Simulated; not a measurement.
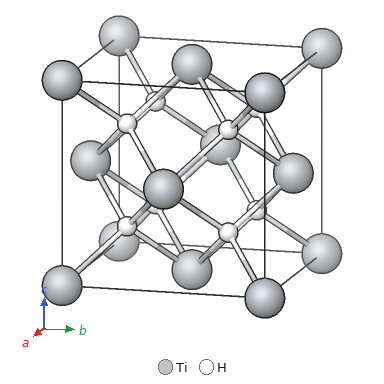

System: TiH₂, space group Fm-3m (No. 225). The picture shows the conventional cell.

The given structure:
```yaml
crystal:
  lattice:
    - [-1.50784, 1.50784, 2.13238]
    - [1.50784, -1.50784, 2.13238]
    - [1.50784, 1.50784, -2.13238]
  atoms:
    - { symbol: Ti, position: [0.00000, 0.00000, 0.00000] }
    - { symbol: H, position: [0.75000, 0.25000, 0.50000] }
    - { symbol: H, position: [0.25000, 0.75000, 0.50000] }
```

Method: harmonic phonon frequencies at the zone centre with atoms at rest in the given cell, without the long-range term of polar modes, the three translations left out, imaginary frequencies are negative; plane waves with PAW datasets, Γ-centred k mesh. Level: LDA, no spin polarisation.

wave cutoff 420 eV; k mesh 20×20×20; occupations Fermi–Dirac; smearing width 0.15 eV; pressure 10 GPa; phonon method linear response.

What does the calculation give for the zone-centre optical phonon frequencies (the three acoustic modes are left out)?

No frequency is imaginary, so the structure is stable to these displacements (zone-boundary modes weren't tested here). The highest mode lies at 1416.6 cm⁻¹. The optical modes lie at 1275.1 (×3), 1416.6 (×3) cm⁻¹.

| frequency (cm⁻¹) |
| --- |
| 1275.1 |
| 1275.1 |
| 1275.1 |
| 1416.6 |
| 1416.6 |
| 1416.6 |

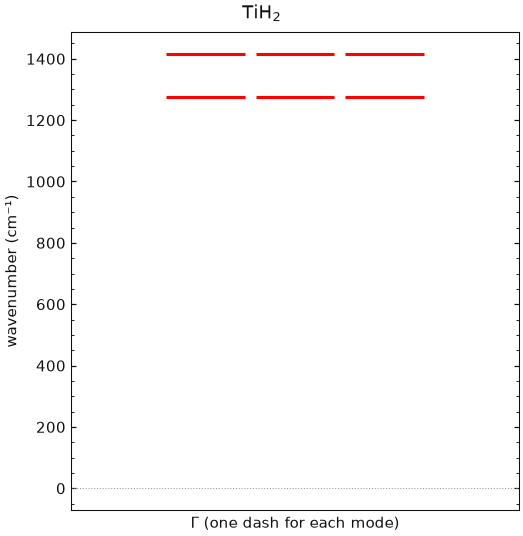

Caveats: metal sensitive to the k mesh.

Cost: the LDA phonon run behind this took 93 s of wall time on one thread of Arm Neoverse V2, with a peak memory of 1 GiB. Command: `dft run input.yaml --threads 1 --pin off --max-ram 3072MiB --backend cpu --events-out ev --progress --plain --runs-dir out`. The host was shared, and the program was a development build.
